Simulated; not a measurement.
NbN: several calculations on one system

**1. One mode**

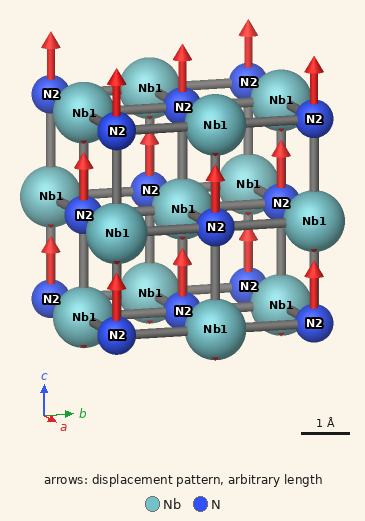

One vibrational mode of crystalline NbN at the zone centre. The red arrows give the relative displacements of the atoms. The picture is a ball-and-stick view of the conventional cell (4 times the calculation's cell), seen slightly off an axis. Lengths and directions refer to the drawn axes.

Computed with DFT LDA, scalar-relativistic, plane waves, PAW. Set-up: plane-wave cutoff 420 eV; k-point mesh 16 × 16 × 16; occupations fermi dirac; smearing width 0.15 eV; no spin polarisation.

The frequencies depend somewhat on the k-mesh and the smearing.

**Give the symmetry, activity and frequency of this mode.**

This is the T₁u mode (triply degenerate; one member of the set is drawn) at 421 cm⁻¹, the only optical level, infrared-active by symmetry. The N sublattice moves against the Nb sublattice, along c; it stretches short N–Nb bonds (2.18 Å); the kinetic energy is shared as N 87 %, Nb 13 %. In this calculation the crystal has no gap, so free carriers would screen its infrared response.

**2. One mode**

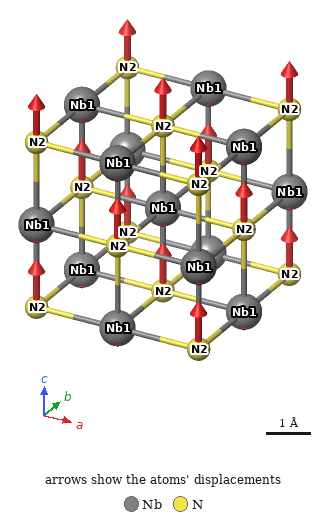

One vibrational mode of solid NbN relaxed at 11 GPa at the zone centre. The red arrows are the displacements of the atoms (eigenvector over the root of the mass), of arbitrary overall length and sign. Style: ball-and-stick. Shown: the conventional cell (4 times the calculation's cell), from a free direction. Lengths and directions refer to the drawn axes.

Computed with DFT LDA, scalar-relativistic, plane waves, PAW. Set-up: plane-wave cutoff 420 eV; k-point mesh 16 × 16 × 16; occupations fermi dirac; smearing width 0.15 eV; target pressure 11 GPa; no spin polarisation.

The frequencies depend somewhat on the k-mesh and the smearing.

**Give the symmetry, activity and frequency of this mode.**

This is the T₁u mode (triply degenerate; one member of the set is drawn) at 459 cm⁻¹, the only optical level, infrared-active by symmetry. The N sublattice moves against the Nb sublattice, along c; it stretches short N–Nb bonds (2.16 Å); the kinetic energy is shared as N 87 %, Nb 13 %. In this calculation the crystal has no gap, so free carriers would screen its infrared response.

**3. Softest mode**

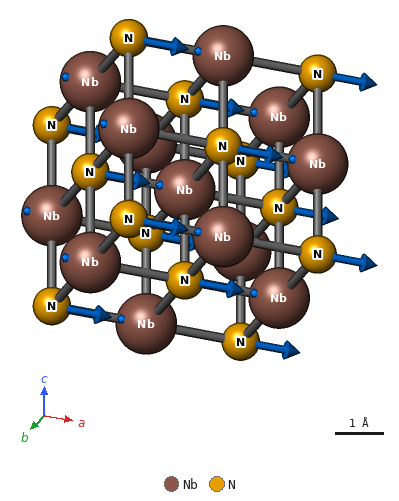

The lowest optical mode of crystalline NbN relaxed at 22 GPa, space group Fm-3m (No. 225), at the zone centre. Displacements are drawn as blue arrows; their common scale and sign are arbitrary. The picture is a ball-and-stick view of the conventional cell (4 times the calculation's cell), seen from a free direction. Lengths and directions refer to the drawn axes.

Computed with DFT LDA, scalar-relativistic, plane waves, PAW. Settings: plane-wave cutoff 420 eV; k-point mesh 16 × 16 × 16; occupations fermi dirac; smearing width 0.15 eV; target pressure 22 GPa; no spin polarisation.

The frequencies depend somewhat on the k-mesh and the smearing.

Q: Is the structure stable against all modes at this point?

A: Yes: this softest mode has a real frequency, and so have all others here. That speaks for this wave vector alone: the rest of the zone isn't judged here. This is the T₁u mode (triply degenerate; one member of the set is drawn) at 61.0 meV, the only optical level, infrared-active by symmetry. The N sublattice moves against the Nb sublattice, along a; it stretches short N–Nb bonds (2.14 Å); the kinetic energy is shared as N 87 %, Nb 13 %. In this calculation the crystal has no gap, so free carriers would screen its infrared response.

**4. Softest mode**

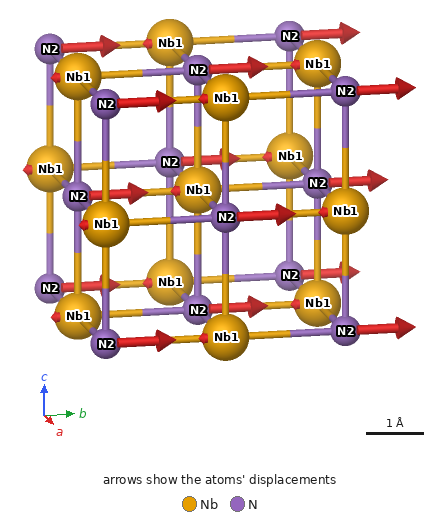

The lowest optical mode of solid NbN at 1.02 times its rest volume, space group Fm-3m (No. 225), at the zone centre. Displacements are drawn as red arrows; their common scale and sign are arbitrary. Style: ball-and-stick. Shown: the conventional cell (4 times the calculation's cell), slightly off an axis. Lengths and directions refer to the drawn axes.

Theory: DFT LDA, scalar-relativistic, plane waves, PAW. (plane-wave cutoff 420 eV; k-point mesh 16 × 16 × 16; occupations fermi dirac; smearing width 0.15 eV; no spin polarisation)

The frequencies depend somewhat on the k-mesh and the smearing.

### Is this crystal at a minimum with respect to the drawn distortion?

Yes: this softest mode has a real frequency, and so have all others here. That speaks for this wave vector alone: the rest of the zone isn't judged here. This is the T₁u mode (triply degenerate; one member of the set is drawn) at 396 cm⁻¹, the only optical level, infrared-active by symmetry. The N sublattice moves against the Nb sublattice, along b; it stretches short N–Nb bonds (2.19 Å); the kinetic energy is shared as N 87 %, Nb 13 %. In this calculation the crystal has no gap, so free carriers would screen its infrared response.

Run times: 4 timed runs behind this (LDA phonon) needed 15 to 16 s of wall time each, on one thread of Intel Xeon 6975P-C (Granite Rapids). Launch command: `dft run input.yaml --threads 1 --pin off --max-ram 3072MiB --backend cpu --events-out ev --progress --plain --runs-dir out`. The hosts were shared, and the program was a development build.
